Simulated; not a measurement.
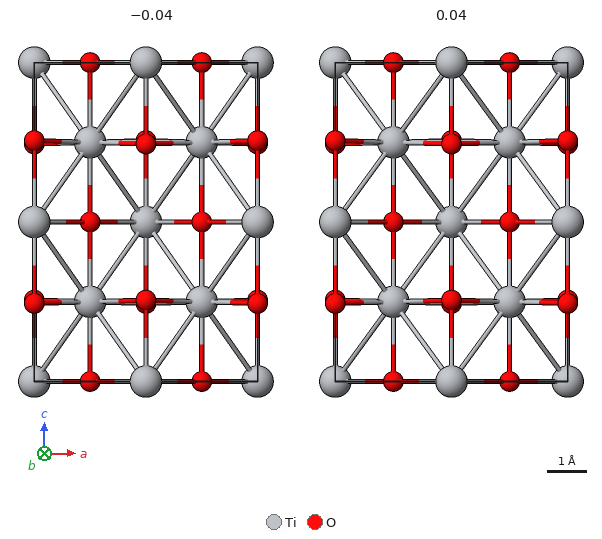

Solid Ti₃O₄ (set up in Fmmm), held at several strains, with the atoms relaxed (per unit of the tabulated number the cell is strained by 0.5 along a, −0.5 along b). The picture shows the first and the last member. Style: ball-and-stick. Shown: the conventional cell (4 times the calculation's cell), along the b axis. Lengths and directions refer to the drawn axes.

Computed with an electronic-structure code: PBEsol, built-in PAW. (plane-wave cutoff 420 eV; k-point mesh 8 × 8 × 8; occupations fermi-dirac; smearing width 0.05 eV; no spin polarisation; atoms relaxed in a fixed cell; force threshold 0.01 eV/Å)

| strain | energy (meV/atom) |
| --- | --- |
| −0.04 | 3.17 |
| −0.02 | 0.70 |
| −0.01 | 0.17 |
| 0 | 0.00 |
| 0.01 | 0.17 |
| 0.02 | ? |
| 0.04 | 3.17 |

> Estimate the missing row from the others, and compare with the calculation.

A parabola through three neighbouring rows (0, 0.01, 0.04) gives, with Lagrange weights, (−0.5000)(0.00) + (1.3333)(0.17) + (0.1667)(3.17) = 0.76 meV/atom. The calculation gives 0.70 meV/atom. The estimate is 0.06 meV/atom too high. From the first member to the last: Ti–Ti 2.980 → 2.863 Å, Ti–Ti 2.863 → 2.980 Å.

The whole series:

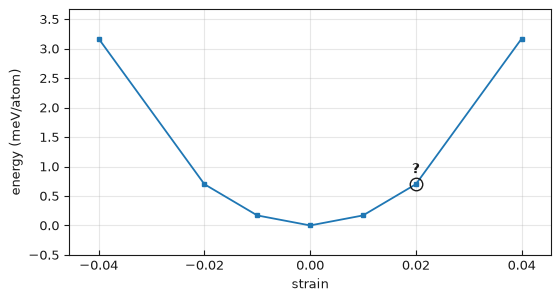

Whether another phase lies lower wasn't checked.

Cost: 7 timed runs behind this (PBEsol relaxation; inputs of 7 atoms) needed 7.3 to 12 s of wall time each (median 12 s), on 4 threads of Arm Neoverse V1. Launch command: `dft run input.yaml --threads 4 --pin off --max-ram 11264MiB --backend cpu --events-out ev --progress --plain --runs-dir out`. The hosts were shared, and the program was a development build.
